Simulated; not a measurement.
Structure data:

```
CELL_PARAMETERS angstrom
3.98159 0.00000 0.00000
0.00000 3.98159 0.00000
0.00000 0.00000 3.98159
ATOMIC_POSITIONS crystal
Sr 0.00000 0.00000 0.00000
Ti 0.50000 0.50000 0.50000
O 0.00000 0.50000 0.50000
O 0.50000 0.00000 0.50000
O 0.50000 0.50000 0.00000
```

Q: Characterise the structure given above.

A: The formula is SrTiO$_{3}$. It is primitive cubic, space group Pm-3m (No. 221). Its structure type: cubic perovskite. Atoms per cell: 5 (1 Sr, 1 Ti, 3 O). The polyhedra are TiO6 octahedra; they share corners. About every Sr there are twelve O in a cuboctahedral arrangement at 2.82 Å. The Ti atoms are each bonded to six O in an octahedral arrangement at 1.99 Å. Each O has four Sr and two Ti in a distorted octahedral arrangement (2.82 Å to Sr, 1.99 Å to Ti). The bonds build a three-dimensional framework.

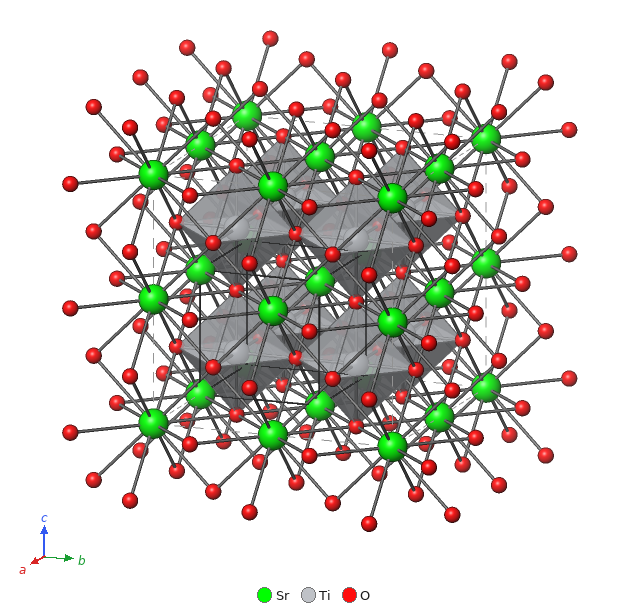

The structure above is drawn in polyhedral style and viewed slightly off an axis. The structure is repeated 2×2×2 times; solid lines mark one conventional unit cell. Some atoms of the next cells are drawn as well. Colours: strontium green, titanium light grey, oxygen red.

The structure comes from a structure as deposited in the Crystallography Open Database. The cell was then strained or its atoms displaced on purpose. The program was used for an electronic-structure calculation on it.

At this level of theory the cell isn't at rest (stretched, at -5 GPa), so its distances can differ from those at equilibrium, the more so the softer the solid.

The run behind this (5 atoms in its input) took 19 s (wall time) on 2 threads of Intel Xeon Platinum 8488C (Sapphire Rapids), with a peak memory of 0.5 GiB. Command: `dft run input.yaml --threads 2 --pin off --max-ram 6144MiB --backend cpu --events-out ev --progress --plain --runs-dir out`. The host was shared, so the time is rough. The program was a development build.
